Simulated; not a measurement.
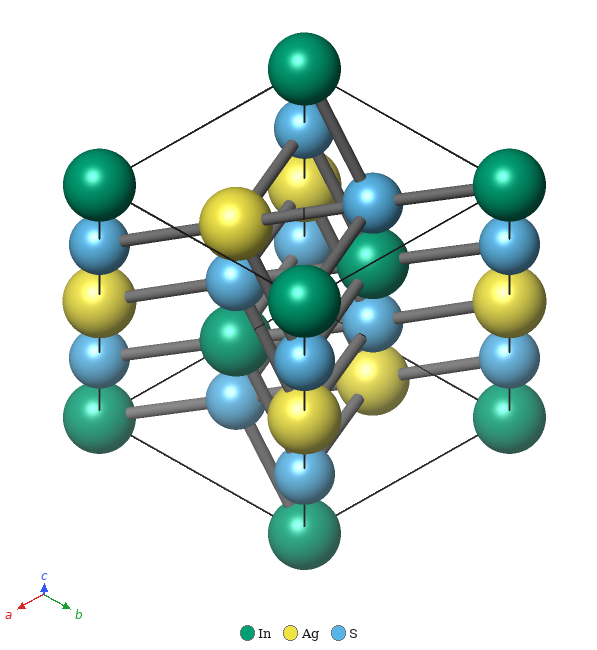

Ball-and-stick representation of a periodic structure, projected along [111]. Lines trace the edges of the conventional unit cell.

Cell dimensions are a = 3.82 Å, b = 3.82 Å, c = 19.40 Å, α = 90.00°, β = 90.00°, γ = 120.00°.

The composition is InAgS$_{2}$.

Question: Give the crystal system and centring.

Answer: Rhombohedral (trigonal R) lattice; the crystal system is trigonal.

Question: What kind of network do the bonds form?

Answer: The bonds build a three-dimensional framework.

Starting structure: a structure listed in the Materials Project. Earlier steps of the study may have refined or changed the cell and positions. It was run through an electronic-structure code as a DFT input.

Timing: the run behind this (4 atoms in its input) needed 70 s (wall time) on one thread (processor not recorded). The program was a development build.
